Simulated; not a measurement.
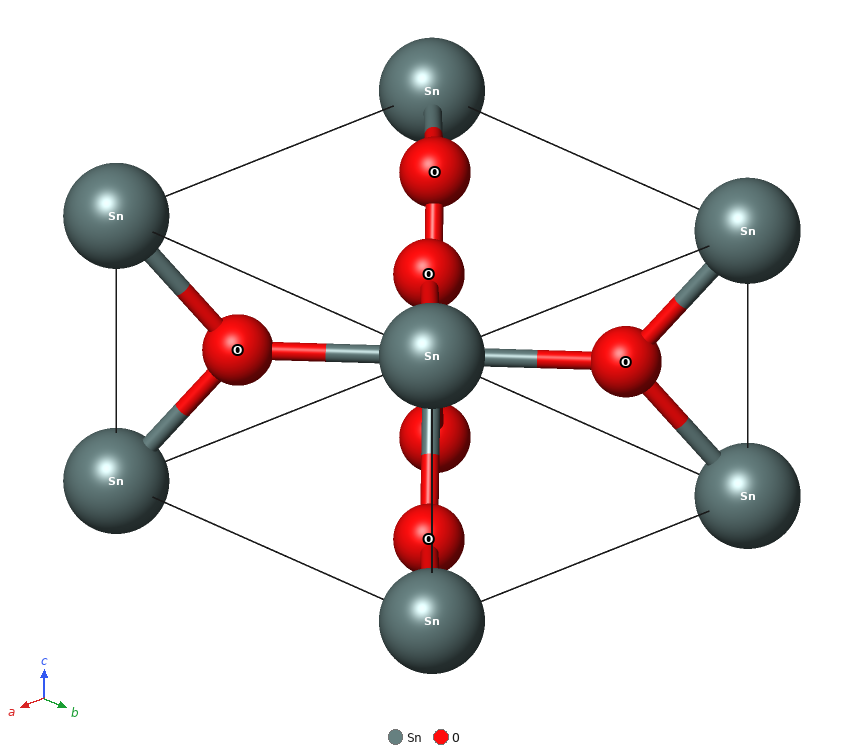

The crystal in a ball-and-stick representation, seen along [111]. The lines enclose the conventional unit cell; boundary atoms appear with their images.

Cell constants: a = 4.761 Å, b = 5.037 Å, c = 3.200 Å, α = 90.00°, β = 90.00°, γ = 90.00°.

Bond cut-offs: O–Sn up to 2.62 Å (cut-off distances).

The composition is SnO2.

What is the coordination of Sn?

Answer. Each Sn has six O in a distorted octahedral arrangement at about 2.1 Å.

Which atoms are bonded to O?

Answer. Each O has three Sn at about 2.1 Å.

What is the topology of the bonding, in broad terms?

Answer. The bonds build a three-dimensional framework.

The initial geometry was a structure listed in the Materials Project. The cell was then strained or its atoms displaced on purpose. A calculation with the program used it as input.

At this level of theory the cell isn't at rest (stretched, at -9 GPa), so its distances can differ from those at equilibrium, the more so the softer the solid.

The r2SCAN single point behind this (6 atoms in its input) took 9.5 s of wall time on 4 threads of Arm Neoverse V2, with a peak memory of 0.62 GiB. The host was shared, so the time is rough. The program was a development build.
